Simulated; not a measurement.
**GeSe (slab): density, localisation and related maps**

The calculation's input:

```
crystal:
  lattice:
    - [3.9628572388, 0.0, 0.0]
    - [0.0, 4.2334888418, 0.0]
    - [0.0, 0.0, 22.7020383865]
  atoms:
    - { symbol: Ge, position: [0.75, 0.5989649116, 0.1992080875] }
    - { symbol: Se, position: [0.25, 0.017485733, 0.1982200859] }
    - { symbol: Se, position: [0.75, 0.517485733, 0.3097604924] }
    - { symbol: Ge, position: [0.25, 0.0989649116, 0.3097337617] }
    - { symbol: Ge, position: [1.5, 1.5989649116, 0.4447977942] }
    - { symbol: Se, position: [1.0, 1.017485733, 0.4447397684] }
    - { symbol: Se, position: [1.5, 1.517485733, 0.5563188553] }
    - { symbol: Ge, position: [1.0, 1.0989649116, 0.5552927786] }
basis:
  ecutwfc: 420
kpoints:
  mp_grid: { grid: [7, 6, 1] }
hamiltonian:
  xc: pbe
  pseudopotentials: { kind: paw, paw: { folder: soft_1 } }
  dispersion: d3bj
scf:
  occupations: { method: gaussian, width: 0.05 }
output:
  forces: true
  eigenvalues: true
  write_density: true
  write_potential: true
  elf: true
  volumetric_format: npy
relax:
  adjacent_minimum: "off"
  f_tol: 0.003
  max_steps: 20
  constraints: [{ site: 1 }, { sites: [0, 2, 3, 4, 5, 6, 7], fix: xy }]
efield:
  axis: 3
  dipole_correction: true
  ramp_width: 0.04
```

Launched as:

```sh
dft run input.yaml --threads 2 --pin off --max-ram 6144MiB --backend cpu --events-out ev --progress --plain --runs-dir out
```

The fields are those of the run's last geometry, not of the input's.

A point of a scan over the structure, not its minimum; PAW files of the earlier set (soft_1).

These are results of DFT PBE+D3(BJ), scalar-relativistic, plane waves, PAW, not measurements.

The density is the valence pseudo-density of a PAW calculation; it isn't the true density close to the nuclei.

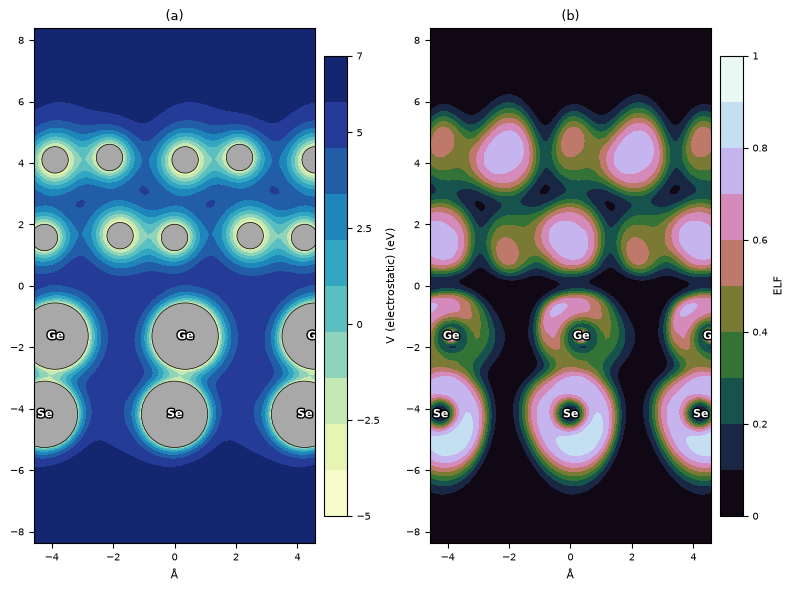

Figure 1. (a) electrostatic potential (local pseudopotential plus Hartree) felt by an electron; (b) ELF on the (100) plane of the calculation cell, a cut from vacuum to vacuum. Grey discs cover the atomic cores in the potential map.

> Interpret the plot.

- Atoms in the plane: Se and Ge.
- Ge–Se (2.57 Å): the ELF is about 0.70 at the midpoint.
- The ELF also peaks beside Se, away from the bonds: lone-pair regions.
- The features right at Ge lie inside the PAW spheres, where the map follows smoothed inner orbitals and isn't to be read closely.
- Outside the cores the potential energy rises away from the atoms and is highest in the vacuum; its zero is arbitrary.

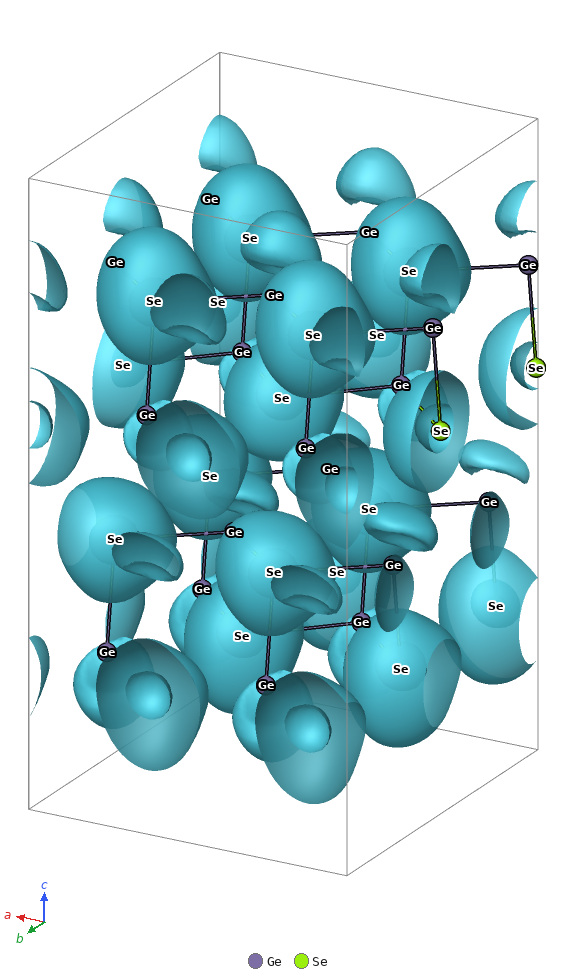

Figure 2. Isosurface of the electron localisation function at 0.6 (cyan), seen at an oblique angle. Only the valence region is drawn (cores and ρ < 0.01 e/Å³ removed). Sticks mark near contacts.

> Describe the localisation domains.

At this value the surface marks out four regions on Se in which the atom's valence shell and bonds are merged and four lobes on Ge, pointing away from the bonds (lone pairs), counted in one cell of 8 atoms. Counts are for one cell; the picture repeats the cell along the surface. Profiles from the grid: Ge–Se (2.55 Å): the ELF is about 0.70 at the midpoint. Ge–Se (2.66 Å): the ELF is about 0.60 at the midpoint.

> Does the calculation make it a metal, or give it a gap?

It is gapped, with a Kohn–Sham gap of 1.2 eV at the computed k-points, an upper bound to the gap of this method.

Cost: the PBE+D3(BJ) relaxation behind this (8 atoms in its input) took 1.7 min (wall time) on 2 threads of Intel Xeon 6975P-C (Granite Rapids), with a peak memory of 0.95 GiB. The host was shared, so the time is rough. The program was a development build.
